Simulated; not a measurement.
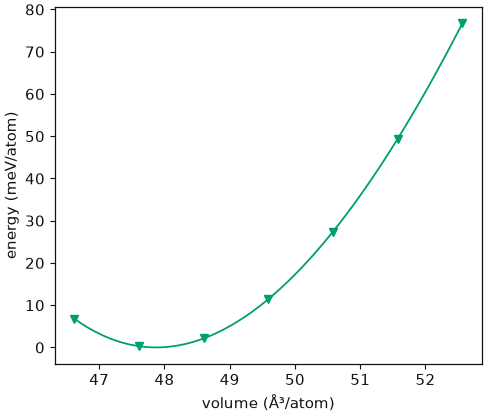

The figure shows the energy against volume.

How it was computed, with an electronic-structure code: all-electron LAPW DFT, no spin polarisation; energies at scaled volumes of the given cell, shape and fractions fixed, counted from the fit's minimum, third-order Birch-Murnaghan fit. Level: LDA.

Question: For which of these solids was it computed?
A. WS₂, P-6m2 (No. 187)
B. Os, P6_3/mmc (No. 194)
C. AlCu₃, Fm-3m (No. 225)

Answer: A, WS₂: energy from 0.29 meV/atom to 76.79 meV/atom, V0 47.87 Å³/atom, B0 63.2 GPa. The others give: AlCu₃, energy from 0.00 meV/atom to 54.22 meV/atom, V0 11.56 Å³/atom, B0 167 GPa; Os, energy from 0 meV/atom to 110 meV/atom, V0 13.7 Å³/atom, B0 448 GPa.

For Os, limits of the calculation: the atomic fractions, and in a volume scan the shape, are frozen while scaling, which makes layered, chain and framework solids too stiff.

For WS₂, limits of the calculation: the atomic fractions, and in a volume scan the shape, are frozen while scaling, which makes layered, chain and framework solids too stiff.

Run times: 3 timed runs behind this (LDA equation of state; inputs of 2 to 4 atoms) took 73 s to 4.8 min of wall time each, on 1 to 2 threads of AMD EPYC 7R43 (Zen 3) or Arm Neoverse V2. The hosts were shared, and the program was a development build.
